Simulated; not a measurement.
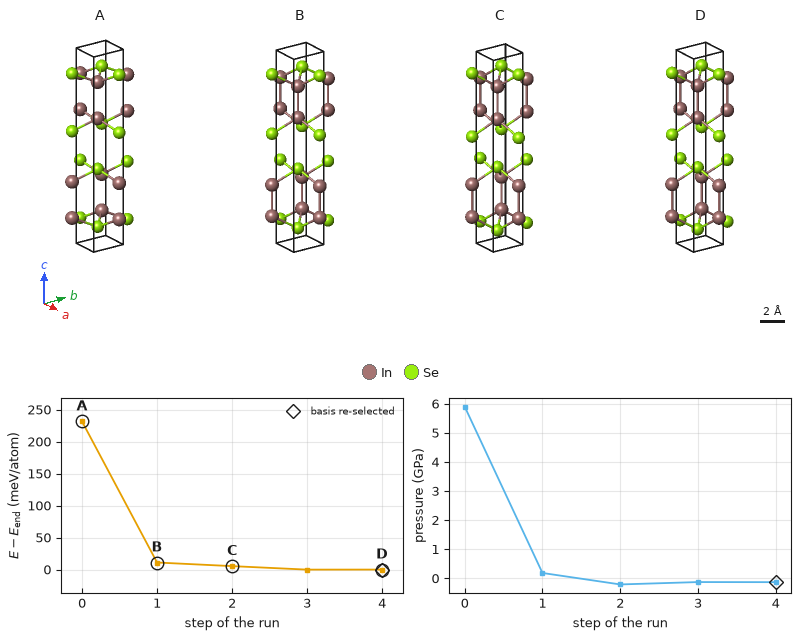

Frames of a relaxation of solid InSe (set up in P6_3/mmc) (coarse preliminary run), marked on the history of the run. The picture is a ball-and-stick view of the cell of the calculation, seen slightly off an axis.

Computed with DFT PBE+D3(BJ), scalar-relativistic, plane waves, PAW. Settings: plane-wave cutoff 420 eV; k-point mesh 6 × 6 × 2; occupations gaussian; smearing width 0.1 eV; no spin polarisation; cell and atoms relaxed; force threshold 0.05 eV/Å; at most 80 steps.

**Describe the path.**

The largest moves relative to the cell, 0.20 Å, are those of Se atoms. By element the largest moves are Se 0.20 Å, In 0.16 Å. The volume changes by −1.3 %, with a = b 4.050 → 4.044 Å (−0.2 %), c 16.930 → 16.762 Å (−1.0 %). Near-neighbour distances that change, for instance: In–In 3.149 → 2.799 Å, In–Se 2.517 → 2.662 Å. Bond angles that change, for instance: In–Se–In 107.1° → 98.9°, Se–In–Se 107.1° → 98.9°. The space group stays P6_3/mmc (No. 194). After 3 accepted moves (4 points after the start) the energy has fallen by 232 meV per atom. The largest force component goes from 2.9 to 0.03 eV/Å. Pressure: 5.90 GPa at the start and −0.13 GPa at the end. At 1 point the geometry stayed and the basis and grid were re-selected for the new cell (energy shift of 0.1 meV per atom at most each time). Energy changes below include the shifts from bases selected anew. From step 0 to 1: In atoms move most (0.19 Å), volume +1.4 %, energy −221 meV per atom. From step 1 to 2: Se atoms move most (0.19 Å), volume −5.3 %, energy −5.7 meV per atom. From step 2 to 4: Se atoms move most (0.09 Å), volume +2.7 %, energy −5.4 meV per atom.

Timing: a run of the PBE+D3(BJ) cell relaxation behind this (8 atoms in its input) took 19 s (wall time) on 4 threads of Arm Neoverse V1, with a peak memory of 0.81 GiB. Launch command: `dft run input.yaml --threads 4 --pin off --max-ram 9216MiB --backend cpu --events-out ev --progress --plain --runs-dir out`. The host was shared, and the program was a development build.
